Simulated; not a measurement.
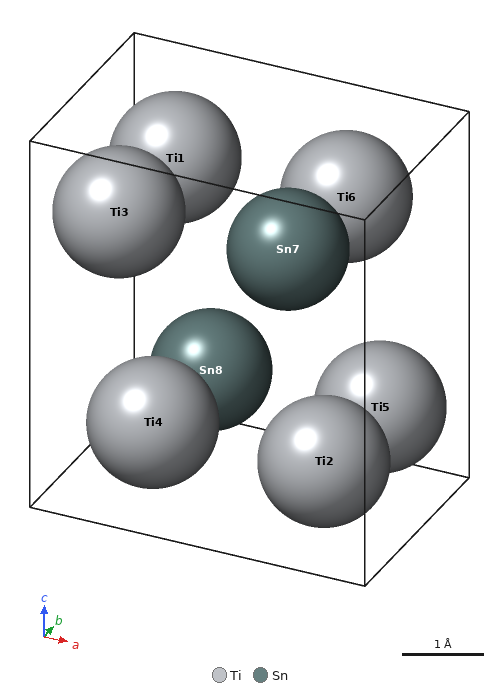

Reference structure: crystalline Ti3Sn (set up in Cmcm). Style: spheres-only. Shown: the cell of the calculation, slightly off an axis.

These are results of DFT PBEsol, scalar-relativistic, plane waves, PAW, not measurements. (plane-wave cutoff 420 eV; k-point mesh 8 × 8 × 8; occupations gaussian; smearing width 0.1 eV; no spin polarisation)

The variant: The volume is changed by −6.0 %. The cell's shape and the atoms are relaxed at that volume.

**Predict the response.**

The volume changes by −6.0 %, with a = b 5.922 → 5.798 Å (−2.1 %), c 4.691 → 4.603 Å (−1.9 %). The largest moves relative to the cell, 0.007 Å, are those of Ti1 and Ti2. Ti1 goes along [1 −1 0]. Largest moves by element: Ti 0.007 Å, Sn 0.003 Å. Some distances before and after: Ti–Ti 2.978 → 2.911 Å, Sn–Ti 3.022 → 2.957 Å, Ti–Ti 2.945 → 2.882 to 2.888 Å, Sn–Ti 2.847 → 2.785 Å. The space group stays Cmcm (No. 63). The energy rises by 27.1 meV per atom. The pressure goes from 0.0 to 8.9 GPa.

The changed structure in the same view:

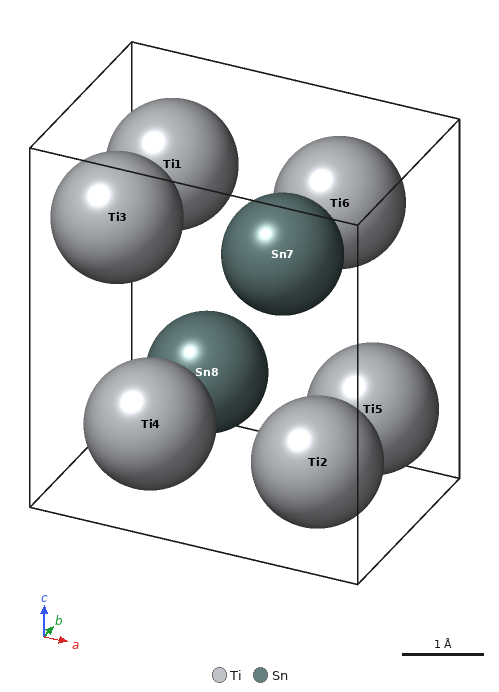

Wall times with 8 atoms in the input: PBEsol fixed-volume relaxation, 2.2 min; PBEsol single point, 2.7 min. They ran on 2 threads of Intel Xeon Platinum 8259CL (Skylake/Cascade Lake). Each time covers all that its run computed. The hosts were shared, and the program was a development build.
